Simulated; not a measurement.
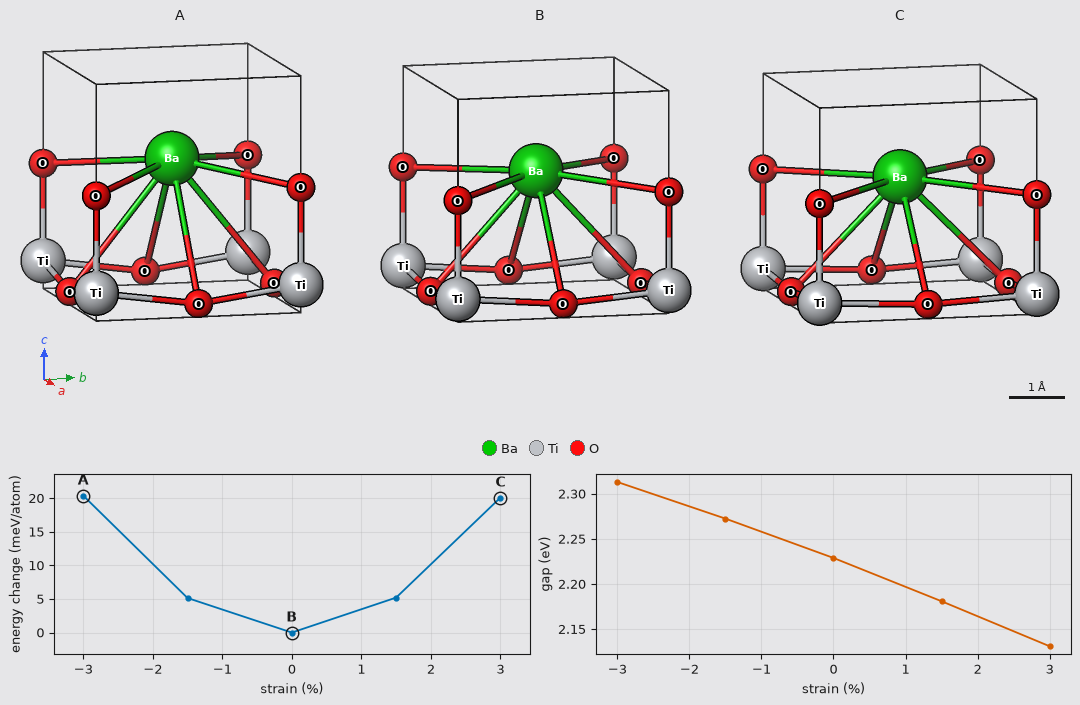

Members of a series of calculations on crystalline BaTiO$_{3}$ (set up in P4mm), marked on the first curve. Style: ball-and-stick. Shown: the cell of the calculation, slightly off an axis.

All numbers below come from an electronic-structure code, DFT r2SCAN, scalar-relativistic, plane waves, PAW. Settings: plane-wave cutoff 500 eV; k-point mesh 8 × 8 × 8; occupations gaussian; smearing width 0.02 eV; no spin polarisation.

> Describe the series.

Biaxial strain in the a–b plane, c and atoms relaxed. A (strain −3.0 %): energy change 20.4 meV/atom, volume 12.98 Å³ per atom, gap 2.31 eV. B (strain 0.0 %): energy change 0.0 meV/atom, volume 12.98 Å³ per atom, gap 2.23 eV. C (strain 3.0 %): energy change 20.1 meV/atom, volume 13.30 Å³ per atom, gap 2.13 eV. The rest compares A with C. The volume changes by +2.5 %, with a = b 3.854 → 4.092 Å (+6.2 %), c 4.370 → 3.971 Å (−9.1 %). Among the bonded contacts that change: O–Ti 2.572 → 2.133 Å, Ba–O 3.064 → 2.887 Å, Ba–O 2.743 → 2.895 Å.

Timing: 5 of the runs behind this (inputs of 5 atoms) took 26 s to 7.3 min of wall time each (median 5.7 min), on one thread of Intel Xeon Platinum 8488C (Sapphire Rapids) or Intel Xeon at 2.5 GHz (Skylake/Cascade Lake). The hosts were shared, so the times are rough. The program was a development build.
